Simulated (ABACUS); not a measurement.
## Electronic-structure run, with input and output: MgO (part 2 of 2)

MgO (Fm-3m, 2 atoms in the cell); Kohn-Sham DFT of a periodic cell, revPBE, GBRV ultrasoft 1.5 PBE, no spin polarisation (ABACUS 3.10.1); cutoff 544.23 eV, 9×9×9 k-mesh, fermi-dirac of 0.05 eV. The structure derives from a Materials Project entry.

Geometry of the input (Å; fractional positions):
```
0.0000  2.0970  2.0970
2.0970  0.0000  2.0970
2.0970  2.0970  0.0000
Mg 0.0000  0.0000  0.0000
O  0.5000  0.5000  0.5000
```

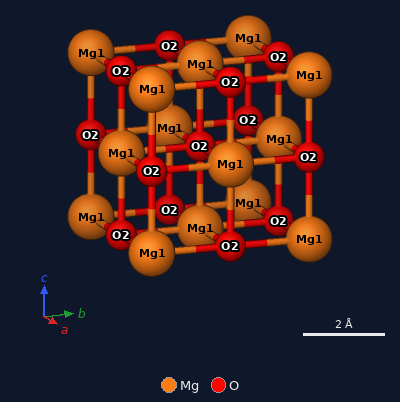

Figure 1. The structure (ball-and-stick view of the cell 4 times as large as that of the calculation, set on its symmetry axes, seen slightly off an axis; atoms are numbered from 1 in the order of the input).

Output, continued:
```
----------- Double Check Mixing Parameters End ------------

 LATTICE VECTORS: (CARTESIAN COORDINATE: IN UNIT OF A0)
                   +0              +2.097              +2.097
               +2.097                  +0              +2.097
               +2.097              +2.097                  +0
                       right hand lattice = 1
                                   NORM_A = 2.96561
                                   NORM_B = 2.96561
                                   NORM_C = 2.96561
                           ALPHA (DEGREE) = 60
                           BETA  (DEGREE) = 60
                           GAMMA (DEGREE) = 60

 The lattice vectors have been changed (STRU_SIMPLE.cif)

(for optimal symmetric configuration:)
                             BRAVAIS TYPE = 3
                     BRAVAIS LATTICE NAME = 03. Cubic F (face-centered)
                                    ibrav = 3
                                    IBRAV = 3
                                  BRAVAIS = FACE CENTERED CUBIC
                       LATTICE CONSTANT A = 4.194
Original cell was already a primitive cell.
                        ROTATION MATRICES = 48
              PURE POINT GROUP OPERATIONS = 48
                   SPACE GROUP OPERATIONS = 48
                              POINT GROUP = O_h
               POINT GROUP IN SPACE GROUP = O_h

 SETUP K-POINTS
                                    nspin = 1
                   Input type of k points = Monkhorst-Pack(Gamma)
                                   nkstot = 729
                       right hand lattice = 1
(for reciprocal lattice: )
                             BRAVAIS TYPE = 2
                     BRAVAIS LATTICE NAME = 02. Cubic I (body-centered)
                                    ibrav = 2
                       right hand lattice = 1
(for k-lattice: )
                             BRAVAIS TYPE = 2
                     BRAVAIS LATTICE NAME = 02. Cubic I (body-centered)
                                    ibrav = 2
                       right hand lattice = 1
                        ROTATION MATRICES = 48
                               nkstot_ibz = 35
K-POINTS REDUCTION ACCORDING TO SYMMETRY
     IBZ    DIRECT_X    DIRECT_Y    DIRECT_Z  WEIGHT  ibz2bz
       1  0.00000000  0.00000000  0.00000000  0.0014       0
       2  0.11111111  0.11111111  0.11111111  0.0110       1
       3  0.22222222  0.22222222  0.22222222  0.0110       2
       4  0.33333333  0.33333333  0.33333333  0.0110       3
       5  0.44444444  0.44444444  0.44444444  0.0110       4
       6  0.11111111  0.11111111  0.00000000  0.0082      10
       7  0.22222222  0.22222222  0.11111111  0.0329      11
       8  0.33333333  0.33333333  0.22222222  0.0329      12
       9  0.44444444  0.44444444  0.33333333  0.0329      13
      10 -0.44444444  0.44444444  0.44444444  0.0329      14
      11  0.44444444  0.33333333  0.33333333  0.0329      15
      12  0.22222222  0.22222222  0.33333333  0.0329      16
      13  0.22222222  0.11111111  0.11111111  0.0165      17
      14  0.22222222  0.22222222  0.00000000  0.0082      20
      15  0.33333333  0.11111111  0.33333333  0.0329      21
      16  0.44444444  0.44444444  0.22222222  0.0329      22
      17 -0.33333333  0.44444444  0.44444444  0.0329      23
      18 -0.44444444  0.33333333  0.33333333  0.0329      24
      19  0.44444444  0.22222222  0.22222222  0.0165      25
      20  0.33333333  0.33333333  0.00000000  0.0082      30
      21  0.44444444  0.44444444  0.11111111  0.0329      31
      22 -0.22222222  0.44444444  0.44444444  0.0329      32
      23 -0.33333333  0.33333333  0.33333333  0.0165      33
      24  0.44444444  0.44444444  0.00000000  0.0082      40
      25 -0.11111111  0.44444444  0.44444444  0.0165      41
      26  0.33333333  0.11111111  0.22222222  0.0329     102
      27  0.44444444  0.33333333  0.22222222  0.0658     103
      28 -0.44444444  0.44444444  0.33333333  0.0658     104
      29  0.44444444  0.33333333  0.11111111  0.0329     112
      30 -0.44444444  0.44444444  0.22222222  0.0658     113
[... 5 further k points ...]

                               nkstot now = 35
[... K-POINTS DIRECT COORDINATES: 35 rows ...]

           k-point number in this process = 9
       minimum distributed K point number = 8
[... stars of the k points ...]

[... K-POINTS CARTESIAN COORDINATES: 9 rows ...]

[... K-POINTS DIRECT COORDINATES: 9 rows ...]

 SETUP PLANE WAVES FOR WAVE FUNCTIONS
     energy cutoff for wavefunc (unit:Ry) = 40
              fft grid for wave functions = [ 24, 24, 24 ]
                    number of plane waves = 725
                         number of sticks = 109

 PARALLEL PW FOR WAVE FUNCTIONS
     PROC   COLUMNS(POT)             PW
        1            109            725
 --------------- sum -------------------
        1            109            725

 SETUP NONLOCAL PSEUDOPOTENTIALS IN PLANE WAVE BASIS
 Mg non-local projectors:
 projector 1 L=0
 projector 2 L=0
 projector 3 L=0
 projector 4 L=1
 projector 5 L=1
 projector 6 L=2
 projector 7 L=2
 O non-local projectors:
 projector 1 L=0
 projector 2 L=0
 projector 3 L=1
 projector 4 L=1
 projector 5 L=2
      TOTAL NUMBER OF NONLOCAL PROJECTORS = 32

 Init Non-Local PseudoPotential table :
 Init Non-Local-Pseudopotential done.

                                     npwx = 540

 Make real space PAO into reciprocal space.
       max mesh points in Pseudopotential = 713
     dq(describe PAO in reciprocal space) = 0.01
                                    max q = 763

 number of pseudo atomic orbitals for Mg is 3
WARNING: norm of atomic wavefunction # 3 of atomic type Mg is 0.999933, renormalized

 number of pseudo atomic orbitals for O is 2

 -------------------------------------------
 SELF-CONSISTENT
 -------------------------------------------
                                 init_chg = atomic

 PW ALGORITHM --------------- ION=   1  ELEC=   1--------------------------------

 Density error is 0.391822224692
                          Error Threshold = 0.01
----------------------------------------------------------
     Energy           Rydberg                 eV
----------------------------------------------------------
 E_KohnSham     -157.8083647057      -2147.0929520595
 E_Harris       -159.1993630627      -2166.0184556240
 E_Fermi        0.6349957671         8.6395606383
----------------------------------------------------------

 PW ALGORITHM --------------- ION=   1  ELEC=   2--------------------------------

 Density error is 0.210273329556
                          Error Threshold = 0.00244888890432
----------------------------------------------------------
     Energy           Rydberg                 eV
----------------------------------------------------------
 E_KohnSham     -157.9139063332      -2148.5289195704
 E_Harris       -159.2094995222      -2166.1563692299
 E_Fermi        0.8936347590         12.1585246532
----------------------------------------------------------

 PW ALGORITHM --------------- ION=   1  ELEC=   3--------------------------------

 Density error is 0.00294567728724
                          Error Threshold = 0.00131420830972
----------------------------------------------------------
     Energy           Rydberg                 eV
----------------------------------------------------------
 E_KohnSham     -157.9544773295      -2149.0809162935
 E_Harris       -157.9914274329      -2149.5836482405
 E_Fermi        0.7838227041         10.6644549978
----------------------------------------------------------

 PW ALGORITHM --------------- ION=   1  ELEC=   4--------------------------------

 Density error is 8.0294490002e-05
                          Error Threshold = 1.84104830452e-05
----------------------------------------------------------
     Energy           Rydberg                 eV
----------------------------------------------------------
 E_KohnSham     -157.9547585013      -2149.0847418314
 E_Harris       -157.9906482915      -2149.5730474778
 E_Fermi        0.7812657736         10.6296661734
----------------------------------------------------------

 PW ALGORITHM --------------- ION=   1  ELEC=   5--------------------------------

 Density error is 8.11109169298e-07
                          Error Threshold = 5.01840562513e-07
----------------------------------------------------------
     Energy           Rydberg                 eV
----------------------------------------------------------
 E_KohnSham     -157.9547668925      -2149.0848560000
 E_Harris       -157.9538447465      -2149.0723095598
 E_Fermi        0.7807042947         10.6220268610
----------------------------------------------------------

 PW ALGORITHM --------------- ION=   1  ELEC=   6--------------------------------

 Density error is 4.30759687742e-08
                          Error Threshold = 5.06943230811e-09
----------------------------------------------------------
     Energy           Rydberg                 eV
----------------------------------------------------------
 E_KohnSham     -157.9547671731      -2149.0848598177
 E_Harris       -157.9550546044      -2149.0887705204
 E_Fermi        0.7809208577         10.6249733523
----------------------------------------------------------

 PW ALGORITHM --------------- ION=   1  ELEC=   7--------------------------------

 Density error is 1.13717738485e-08
                          Error Threshold = 2.69224804839e-10
----------------------------------------------------------
     Energy           Rydberg                 eV
----------------------------------------------------------
 E_KohnSham     -157.9547671842      -2149.0848599681
 E_Harris       -157.9542724346      -2149.0781285548
 E_Fermi        0.7808843898         10.6244771800
----------------------------------------------------------

 PW ALGORITHM --------------- ION=   1  ELEC=   8--------------------------------

 Density error is 3.33816956361e-11
                          Error Threshold = 7.10735865532e-11
----------------------------------------------------------
     Energy           Rydberg                 eV
----------------------------------------------------------
 E_KohnSham     -157.9547671860      -2149.0848599934
 E_KS(sigma->0) -157.9547671860      -2149.0848599934
 E_Harris       -157.9547407875      -2149.0845008224
 E_band         -21.5991651998       -293.8717187611
 E_one_elec     -86.3656009477       -1175.0642840829
 E_Hartree      48.2058726942        655.8745457033
 E_xc           -24.6202734063       -334.9760046432
 E_Ewald        -95.1747655262       -1294.9191169707
 E_entropy(-TS) 0.0000000000         0.0000000000
 E_descf        0.0000000000         0.0000000000
 E_exx          0.0000000000         0.0000000000
 E_Fermi        0.7809076937         10.6247942466
----------------------------------------------------------

 charge density convergence is achieved
 final etot is -2149.08486 eV
 EFERMI = 10.624794247 eV

 STATE ENERGY(eV) AND OCCUPATIONS    NSPIN == 1
 1/9 kpoint (Cartesian) = 0.0000 0.0000 0.0000 (531 pws)
       1       -64.2604     0.00274348
       2       -30.9877     0.00274348
       3       -30.9877     0.00274348
       4       -30.9877     0.00274348
       5       -9.19815     0.00274348
       6        8.07965     0.00274348
       7        8.07965     0.00274348
       8        8.07965     0.00274348
       9        13.1022    8.31963e-25
      10        24.1087        0.00000
      11        24.1087        0.00000
      12        24.1087        0.00000
      13        27.9600        0.00000
      14        29.8487        0.00000
      15        29.8487        0.00000
      16        32.9799        0.00000
      17        32.9799        0.00000
      18        32.9799        0.00000

 2/9 kpoint (Cartesian) = 0.026493 0.026493 0.026493 (534 pws)
       1       -64.2593      0.0219479
       2       -30.9982      0.0219479
       3       -30.9887      0.0219479
       4       -30.9887      0.0219479
       5       -9.06229      0.0219479
       6        7.31255      0.0219479
       7        7.99634      0.0219479
       8        7.99634      0.0219479
       9        13.8377    2.71695e-30
      10        22.6437        0.00000
      11        24.4057        0.00000
      12        24.4057        0.00000
      13        29.0763        0.00000
      14        29.0763        0.00000
      15        29.9300        0.00000
      16        32.9805        0.00000
      17        34.2789        0.00000
      18        34.2789        0.00000

 3/9 kpoint (Cartesian) = 0.052986 0.052986 0.052986 (531 pws)
       1       -64.2566      0.0219479
       2       -31.0247      0.0219479
       3       -30.9913      0.0219479
       4       -30.9913      0.0219479
       5       -8.69766      0.0219479
       6        5.81744      0.0219479
       7        7.79332      0.0219479
       8        7.79332      0.0219479
       9        15.1483    1.12400e-41
      10        21.0862        0.00000
      11        24.9453        0.00000
      12        24.9453        0.00000
      13        28.4884        0.00000
      14        28.4884        0.00000
      15        30.7039        0.00000
      16        35.3601        0.00000
      17        36.5524        0.00000
      18        36.5524        0.00000

 4/9 kpoint (Cartesian) = 0.079479 0.079479 0.079479 (528 pws)
       1       -64.2536      0.0219479
       2       -31.0546      0.0219479
       3       -30.9943      0.0219479
       4       -30.9943      0.0219479
       5       -8.23878      0.0219479
       6        4.41987      0.0219479
       7        7.57469      0.0219479
       8        7.57469      0.0219479
       9        15.9916    5.32104e-49
      10        20.6310        0.00000
      11        24.9735        0.00000
      12        24.9735        0.00000
      13        29.3071        0.00000
      14        29.3071        0.00000
      15        29.9713        0.00000
      16        37.6731        0.00000
      17        38.5403        0.00000
      18        38.5403        0.00000

 5/9 kpoint (Cartesian) = 0.10597 0.10597 0.10597 (535 pws)
       1       -64.2516      0.0219479
       2       -31.0739      0.0219479
       3       -30.9962      0.0219479
       4       -30.9962      0.0219479
       5       -7.90617      0.0219479
       6        3.57646      0.0219479
       7        7.43821      0.0219479
       8        7.43821      0.0219479
       9        16.1892    1.02216e-50
      10        20.8888        0.00000
      11        24.7640        0.00000
      12        24.7640        0.00000
      13        29.4699        0.00000
      14        30.6589        0.00000
      15        30.6589        0.00000
      16        37.1588        0.00000
      17        39.3039        0.00000
      18        39.3039        0.00000

 6/9 kpoint (Cartesian) = 0.0000 0.0000 0.052986 (532 pws)
       1       -64.2590      0.0164609
       2       -30.9975      0.0164609
       3       -30.9912      0.0164609
       4       -30.9912      0.0164609
       5       -9.01909      0.0164609
       6        7.23989      0.0164609
       7        7.89322      0.0164609
       8        7.89322      0.0164609
       9        14.0772    1.69472e-32
      10        22.2009        0.00000
      11        24.5404        0.00000
      12        24.5404        0.00000
      13        27.6839        0.00000
      14        30.2299        0.00000
      15        30.7067        0.00000
      16        33.5596        0.00000
      17        33.5596        0.00000
      18        34.7479        0.00000

[... levels at 3 further k points ...]

------------------------------------------------------------------------------------------
 TOTAL-FORCE (eV/Angstrom)
------------------------------------------------------------------------------------------
                       Mg1         0.0000000000         0.0000000000         0.0000000000
                        O1         0.0000000000         0.0000000000         0.0000000000
------------------------------------------------------------------------------------------

----------------------------------------------------------------
 TOTAL-STRESS (KBAR)
----------------------------------------------------------------
       106.9403183318         0.0000000000         0.0000000000
        -0.0000000000       106.9403183318        -0.0000000000
        -0.0000000000         0.0000000000       106.9403183318
----------------------------------------------------------------
 TOTAL-PRESSURE: 106.940318 KBAR

 --------------------------------------------
 !FINAL_ETOT_IS -2149.0848599933951846 eV
 --------------------------------------------
```
